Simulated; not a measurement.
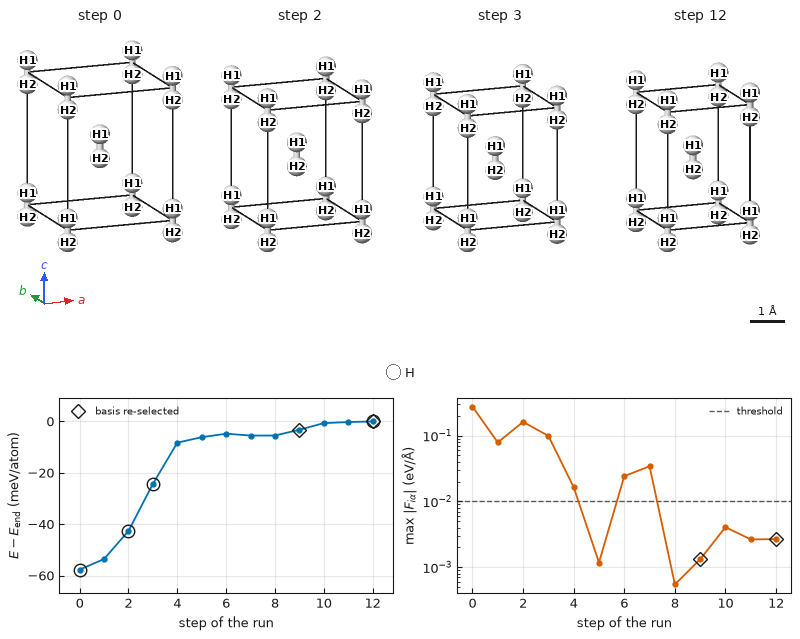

Frames of a relaxation of a crystal of H (set up in I4/mmm), marked on the history of the run. A ball-and-stick model of the conventional cell (2 times the calculation's cell), seen slightly off an axis. Lengths and directions refer to the drawn axes.

The run lets cell and atoms move.

Method: Kohn-Sham DFT of a periodic cell, PBE, built-in PAW.

The input:
```yaml
crystal:
  lattice:
    - [-1.69153447, 1.69153447, 2.05847399]
    - [1.69153447, -1.69153447, 2.05847399]
    - [1.69153447, 1.69153447, -2.05847399]
  atoms:
    - { symbol: H, position: [0.09013771, 0.09013771, 0.0] }
    - { symbol: H, position: [0.90986229, 0.90986229, 0.0] }
hamiltonian:
  xc: pbe
  pseudopotentials: { kind: paw }
kpoints:
  mp_grid: { grid: [11, 11, 11] }
scf:
  occupations: { method: fermi_dirac, width: 0.05 }
output:
  forces: true
  stress: true
  eigenvalues: true
  write_density: true
  write_potential: true
  elf: true
  volumetric_format: npy
relax:
  f_tol: 0.01
  max_steps: 40
  cell: { stress_tol: 0.05, p_target: 5.0 }
```

Launched with:
```bash
dft run input.yaml --threads 2 --pin off --max-ram 5632MiB --backend cpu --events-out ev --progress --plain --runs-dir out
```

Describe the path.

The energy rises by 57.7 meV per atom in 10 accepted moves (12 points after the start). With the target pressure of 5 GPa, the enthalpy E + pV changes by −109 meV per atom. Largest force component: 0.28 eV/Å at the start, 0.0027 eV/Å at the end. Pressure: 0.86 GPa at the start and 4.98 GPa at the end. At 2 points the geometry stayed and the basis and grid were re-selected for the new cell (energy shift of 2.3 meV per atom at most each time). The largest moves relative to the cell, 0.043 Å, are those of H1 and H2. H1 goes along +c. The drawn cell changes as follows: a = b 3.383 → 2.654 Å (−21.6 %), c 4.117 → 3.662 Å (−11.1 %); the volume changes by −45.3 %. The space group stays I4/mmm (No. 139). Energy changes below include the shifts from bases selected anew. From step 0 to 2: H atoms move most (0.04 Å), volume −26.5 %, energy +15.1 meV per atom. From step 2 to 3: H atoms move most (0.02 Å), volume −14.8 %, energy +18.3 meV per atom. From step 3 to 12: volume −12.6 %, energy +24.3 meV per atom.

| step | E − E(0), meV/atom | largest force component, eV/Å | pressure, GPa | volume, Å³/atom | note |
| --- | --- | --- | --- | --- | --- |
| 0 | 0.00 | 0.2764 | 0.86 | 11.780 |  |
| 1 | 4.12 | 0.0789 | 1.13 | 10.156 |  |
| 2 | 15.07 | 0.1621 | 2.27 | 8.659 |  |
| 3 | 33.38 | 0.0994 | 3.67 | 7.376 |  |
| 4 | 49.43 | 0.0165 | 4.82 | 6.665 |  |
| 5 | 51.55 | 0.0012 | 4.95 | 6.579 |  |
| 6 | 52.91 | 0.0242 | 5.13 | 6.531 |  |
| 7 | 52.18 | 0.0343 | 4.90 | 6.556 |  |
| 8 | 52.20 | 0.0005 | 5.00 | 6.555 |  |
| 9 | 54.45 | 0.0013 | 4.71 | 6.555 | same geometry, new basis |
| 10 | 57.02 | 0.0041 | 4.97 | 6.463 |  |
| 11 | 57.44 | 0.0026 | 5.01 | 6.448 |  |
| 12 | 57.67 | 0.0027 | 4.98 | 6.448 | same geometry, new basis |

Timing: the PBE cell relaxation behind this (2 atoms in its input) took 6.2 s (wall time) on 2 threads of Arm Neoverse V2, with a peak memory of 0.27 GiB. The host was shared, so the time is rough. The program was a development build.
